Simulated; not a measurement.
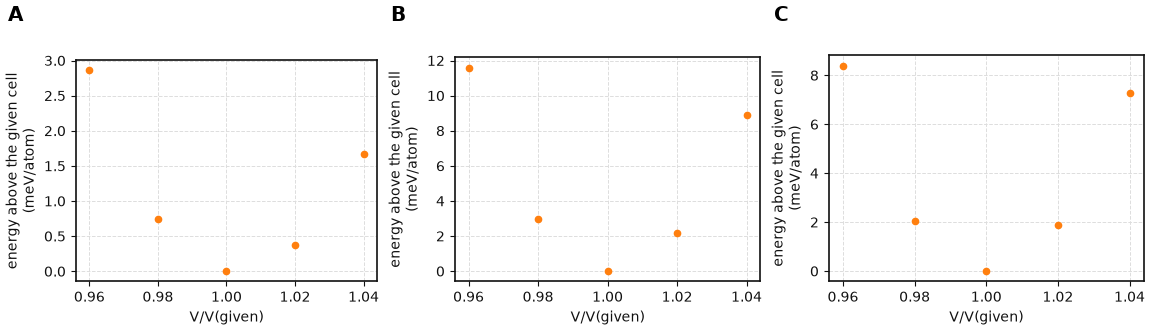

Each panel shows the energy above the given cell against V/V(given) for one of these solids: InSe, C2/m (No. 12), 27.2 Å³/atom; YSe, Fm-3m (No. 225), 23.7 Å³/atom; ZnS, F-43m (No. 216), 19.3 Å³/atom.

Calculation: plane-wave density functional theory, PAW datasets, Gaussian smearing 0.05 eV: equation of state, the given zero-pressure cell scaled in volume with shape and atoms relaxed (as far as symmetry leaves them free). Level: r2SCAN with D4, no spin polarisation. The state reached is without moments.

> Which panel belongs to which solid?

A is InSe (energy above the given cell from 0.00 meV/atom to 2.86 meV/atom); B is YSe (energy above the given cell from 0.00 meV/atom to 11.60 meV/atom); C is ZnS (energy above the given cell from 0.00 meV/atom to 8.40 meV/atom).

For InSe, limits of the calculation: no spin-orbit coupling, which matters for these elements.

Timing: 15 of the runs behind this (inputs of 2 to 4 atoms) took 1.2 to 62 s of wall time each (median 1.4 s), on 4 threads of Arm Neoverse V1. The hosts were shared with other jobs. The program was a development build.
